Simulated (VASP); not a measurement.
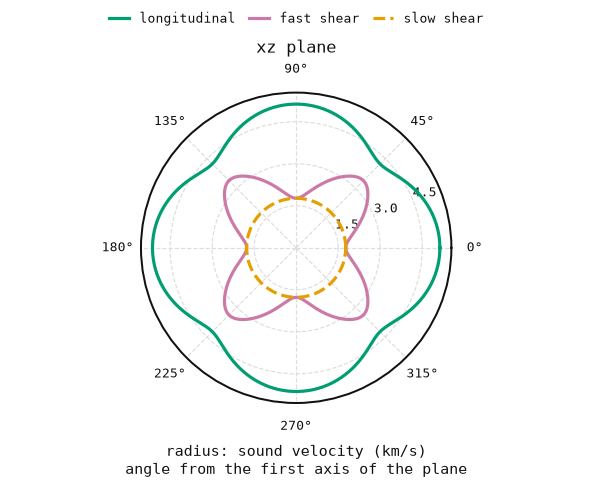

The figure shows the sound velocities against the direction of travel in the xz plane, from the elastic constants and the density for YSb, space group Fm-3m (No. 225).

Structure:
```xyz
2
Lattice="0.0000 3.0322 3.0322 3.0322 0.0000 3.0322 3.0322 3.0322 0.0000" Properties=species:S:1:pos:R:3 pbc="T T T"
Sb    3.0322    0.0000    3.0322
Y     3.0322    3.0322    3.0322
```

Computed with VASP 6.6.1: plane-wave DFT, no spin polarisation; elastic constants in Voigt order on the axes of the given cell. Level: LDA.

- k mesh: 6×6×6
- occupations: Fermi–Dirac
- smearing width: 0.05 eV
- potentials: VASP PAW LDA potentials, recommended
- wave cutoff: 600 eV
- read at: relaxed cell

The cell shown is the relaxed one, at which the result was read.

> How fast does sound travel along the Cartesian axes?

Along x the longitudinal wave runs at 5.13 km/s and the transverse ones at 1.77 and 1.77 km/s, the same along y and z; along x + y they run at 4.23, 3.39 and 1.77 km/s (density 6.27 g/cm³).

Cost: the LDA elastic-constant run behind this (2 atoms in its input) needed 15 min of wall time on one MPI rank of Intel Xeon Platinum 8488C (Sapphire Rapids). Command: `mpirun -np 1 vasp_std > vasp.out`. The host was shared with other jobs, which can slow a run.
